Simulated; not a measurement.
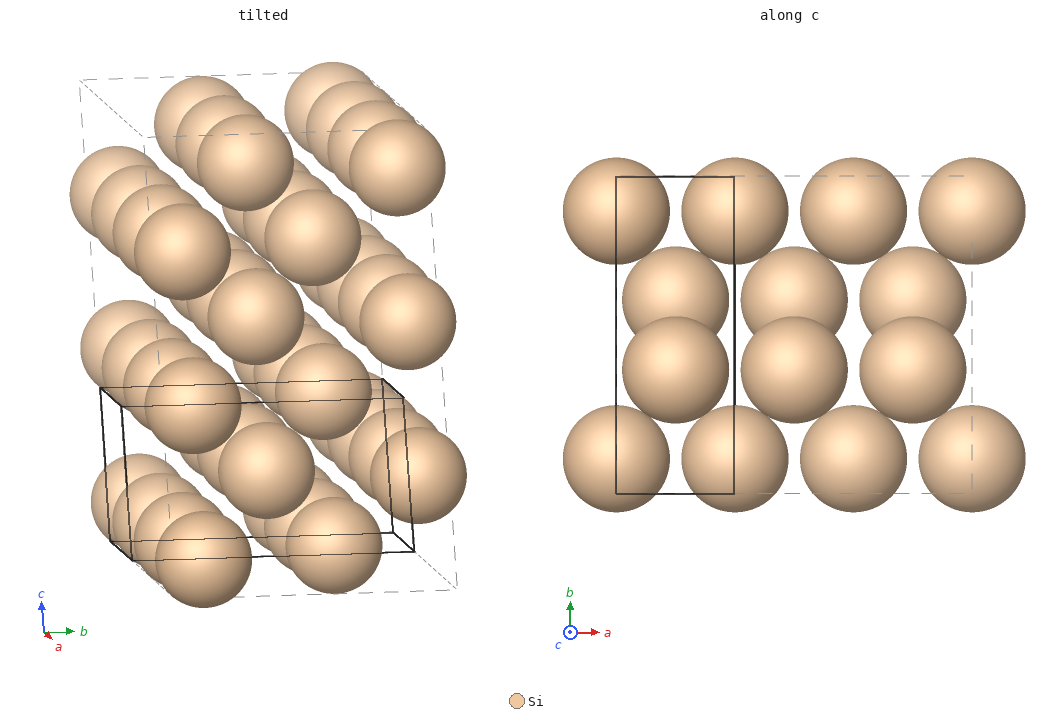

The image is a space-filling drawing of a crystal, viewed slightly off an axis and along the c axis. The structure is repeated 3×1×3 times; solid lines mark one conventional unit cell.

The element is silicon. Its lattice is base-centred monoclinic, its space group C2/c (No. 15). The cell holds four atoms.

The structure was taken from a structure listed in the Materials Project. The cell was then strained or its atoms displaced on purpose. It was run through an electronic-structure code as a DFT input.

At this level of theory the cell isn't at rest (compressed, at 7 GPa and force components up to 1.1 eV/Å), so its distances can differ from those at equilibrium, the more so the softer the solid.

The PBEsol single point behind this (2 atoms in its input) took 34 s of wall time on one thread (processor not recorded). The program was a development build.
